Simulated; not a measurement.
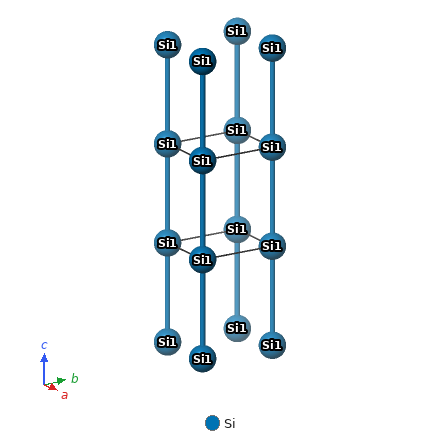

The system is Si (P6/mmm, No. 191; 1 atom in the cell); the picture shows the reference structure. The cell is strained homogeneously, by one strain along x and y and another along z, with fractional coordinates fixed (x along [1 0 0], z along [0 0 1] of the conventional cell). The first coordinate is: strain along x and y; the second: strain along z. Grid: 5 × 5 points. Points are written as (first, second). All energies are given in meV/atom relative to the lowest grid point. The reference cell is the one listed in the database, not relaxed at this level. Level of theory: DFT LDA, scalar-relativistic, plane waves, PAW. Settings: cutoff 420 eV, k-mesh 24×24×20 in the order of the run's cell vectors, gaussian smearing 0.15 eV, no spin polarisation.

Its coordinates:

```yaml
crystal:
  lattice:
    - [2.62054, 0.00000, 0.00000]
    - [-1.31027, 2.26946, 0.00000]
    - [0.00000, 0.00000, 2.46635]
  atoms:
    - { symbol: Si, position: [0.00000, 0.00000, 0.00000] }
```

Range: strain along x and y from −5.0 to 5.0 %; strain along z from −5.0 to 5.0 %.

Question: Predict the map.

Answer: The lowest grid point is at (0.0 %, 0.0 %). It is the only kind of minimum in the scanned range. The highest grid point, (−5.0 %, −5.0 %), lies 128 meV/atom above the lowest. Round the minimum the valley is somewhat tilted: raising strain along x and y shifts the best value of strain along z downwards (coupling k₁₂/√(k₁₁k₂₂) about 0.2).

```csv
"strain along z ↓, strain along x and y →",−5.0,−2.5,0.0,2.5,5.0
5.0,91,43,36,59,108
2.5,74,22,11,32,79
0.0,73,15,0,18,61
−2.5,89,26,6,19,56
−5.0,128,59,33,39,73
```

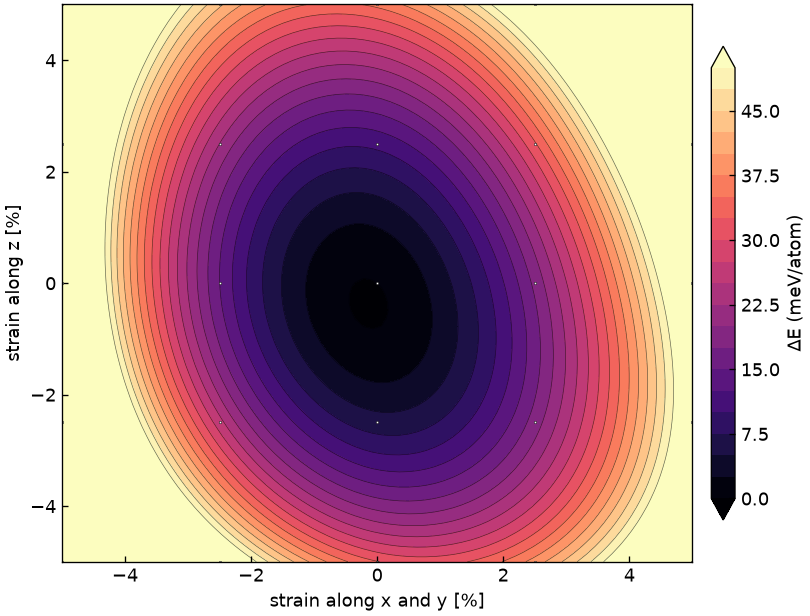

In the figure: filled contours, dots at the grid points, one colour for all values above the top of the scale. Between grid points the surface is interpolated.
